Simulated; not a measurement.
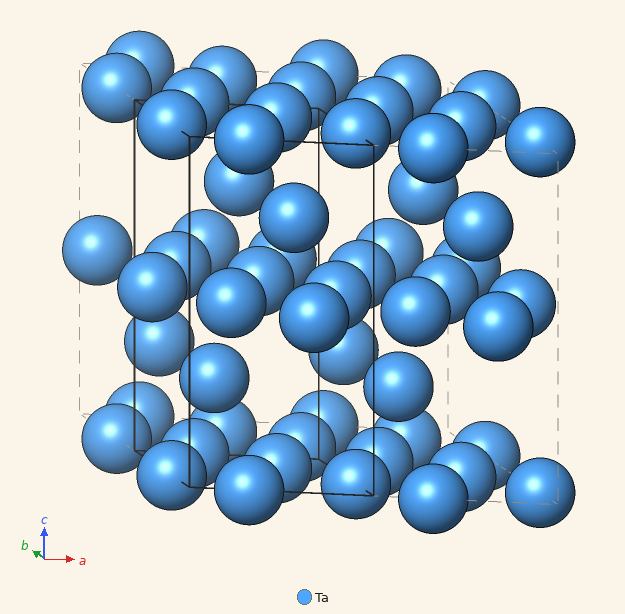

This spheres-only model is shown slightly off an axis. The drawing covers 2×2×1 cells, and the solid lines enclose one conventional unit cell.

Ta, space group P6_322 (No. 182), a = 4.61 Å, b = 4.61 Å, c = 8.74 Å, α = 90.00°, β = 90.00°, γ = 120.00°.

The calculation used an electronic-structure code, DFT r2SCAN, scalar-relativistic, plane waves, PAW, with plane waves up to 500 eV, a 12×12×6 mesh of k-points, Gaussian smearing of 0.15 eV, no spin polarisation.

### Does it come out as a metal, or with a gap?

No gap: in this calculation bands cross the Fermi level.

### Would the cell expand or shrink if it could?

The computed pressure is 24.5 GPa (compressed: it would expand). The stress isn't hydrostatic: its largest component is 30.1 GPa in size.

Origin of the cell: a structure listed in the Materials Project. The cell was then strained or its atoms displaced on purpose. A calculation with the program used it as input.

At this level of theory the run's own cell isn't at rest (compressed, at 25 GPa), so its distances can differ from those at equilibrium, the more so the softer the solid.

Timing: the r2SCAN single point behind this (8 atoms in its input) took 27 s of wall time on 2 threads of Intel Xeon 6975P-C (Granite Rapids), with a peak memory of 1.1 GiB. The command was `dft run input.yaml --threads 2 --pin off --max-ram 5120MiB --backend cpu --events-out ev --progress --plain --runs-dir out`. The host was shared with other jobs. The program was a development build.
